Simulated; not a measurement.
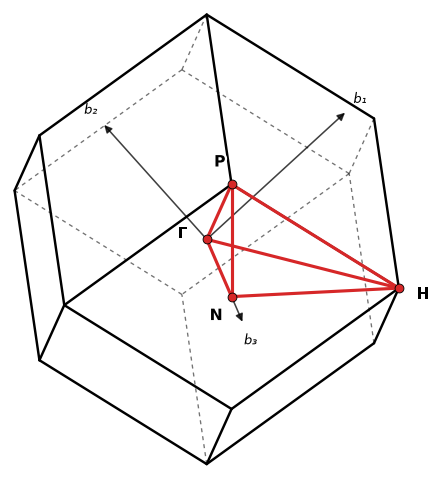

Crystal: Hf, the input geometry of an electronic-structure calculation (not necessarily at equilibrium); the starting structure was generated, so it need not be a known form of this composition. The figure shows the first Brillouin zone with its special points and a band path. Geometry calculated from the standardised cell; symmetry tolerance 0.002 Å.

Labels and path follow the convention of Hinuma et al. (2017), as computed by seekpath; the arrows show the directions of the reciprocal primitive vectors b₁, b₂, b₃.

Which Bravais lattice has this zone?

A body-centred cubic lattice (cI; extended symbol cI1). The zone is a rhombic dodecahedron in its combinatorial type: 12 faces (12 with 4 edges), 24 edges, 14 vertices.

In which order does the conventional band path visit the special points?

Γ–H–N–Γ–P–H | P–N

Run time: the calculation behind this took 2.3 s of wall time on 2 threads of Arm Neoverse V1. The host was shared with other jobs. The program was a development build.
